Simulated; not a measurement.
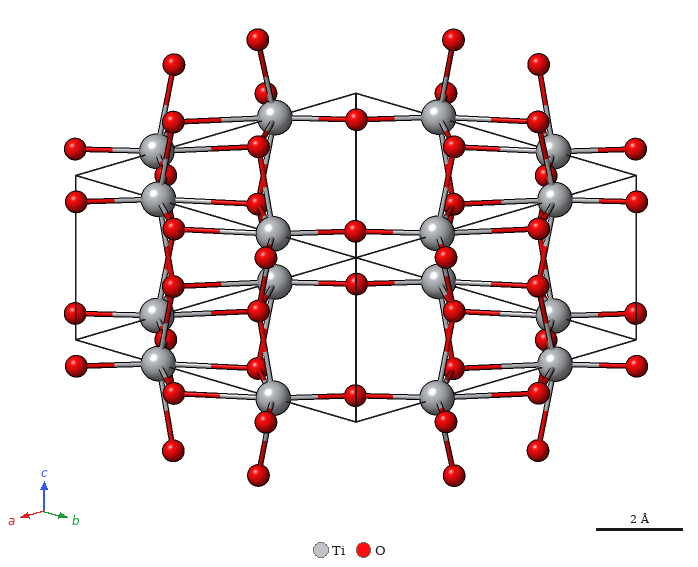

This ball-and-stick model is shown along [111]. The wireframe shows the conventional unit cell. A few atoms beyond the faces are included.

Size of the cell: a = 9.247 Å, b = 9.247 Å, c = 4.012 Å, α = 90.00°, β = 90.00°, γ = 90.00°.

Bonds shown: O–Ti up to 2.51 Å (cut-off distances).

The composition is TiO$_{2}$.

### State the lattice type.

Body-centred tetragonal.

### Which atoms are bonded to Ti?

Six O at about 1.9 to 2.4 Å. Some metal-metal contacts may not be counted.

### How far does the bonding extend?

The bonds build a three-dimensional framework.

It goes back to a structure listed in the Materials Project. Earlier steps of the study, as a rule a relaxation of our own, may have changed the cell and positions, so they can lie some per cent off the listed ones. A calculation with the program used it as input.

At this level of theory the run's own cell isn't at rest (stretched, at -21 GPa and forces up to 1.4 eV/Å), so its distances can differ from those at equilibrium, the more so the softer the solid.

The PBE+U single point behind this (12 atoms in its input) took 40 s on 4 threads of Arm Neoverse N1, with a peak memory of 1.4 GiB. Command: `dft run input.yaml --threads 4 --pin off --max-ram 9216MiB --backend cpu --events-out ev --progress --plain --runs-dir out`. The host was shared, and the program was a development build.
